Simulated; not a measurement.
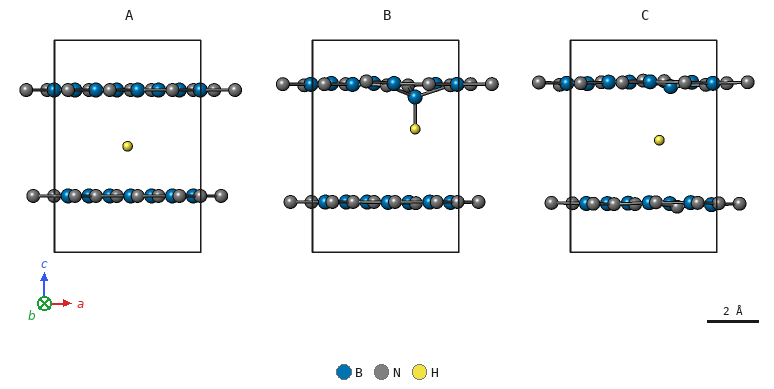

3 geometries from one relaxation of a defect cell of composition B$_{14}$HN$_{14}$ (cell charge −1), in shuffled order. The picture is a ball-and-stick view of the cell of the calculation (origin shifted), seen along the b axis.

Case: H interstitial, charge -1, atoms relaxed.

All numbers below come from DFT PBE, scalar-relativistic, plane waves, PAW. Set-up: plane-wave cutoff 420 eV; k-point mesh 2 × 2 × 2; occupations gaussian; smearing width 0.02 eV; no spin polarisation; atoms relaxed in a fixed cell; force threshold 0.02 eV/Å; at most 60 steps.

**Put them in the order of the run, from the start to the converged end.**

A, C, B. They are steps 0, 6, 16, at +1.949 eV per cell of the calculation, +1.230 eV per cell of the calculation relative to the last. After 16 geometry steps the energy has fallen by 1.949 eV per cell of the calculation. The largest force component goes from 1.2 to 0.01 eV/Å. The atom that moves furthest is the H atom (1.41 Å roughly along [3 1 1]). By element the largest moves are H 1.41 Å, N 0.34 Å, B 0.28 Å. The cell stays as it was. Among the contacts that change: B–H 2.561 → 1.264 Å, B–N 1.450 → 1.540 Å, B–N 1.450 → 1.428 Å, B–N 1.450 → 1.461 Å. New near contacts form: B–H (2.56 → 1.26 Å). Bond angles that change, for instance: N–B–N 120.0° → 111.5°.

Limits of the set-up: the periodic images lie only 6.6 Å apart, so the values are limited by the cell's size; the cell is charged, on a uniform background, and energies carry no finite-size correction.

Time and hardware: a run of the PBE relaxation behind this (29 atoms in its input) took 40 s of wall time on 4 threads of AMD EPYC 9R14 (Zen 4), with a peak memory of 1.1 GiB. Launch command: `dft run input.yaml --threads 4 --pin off --max-ram 8192MiB --backend cpu --events-out ev --progress --plain --runs-dir out`. The host was shared with other jobs. The program was a development build.
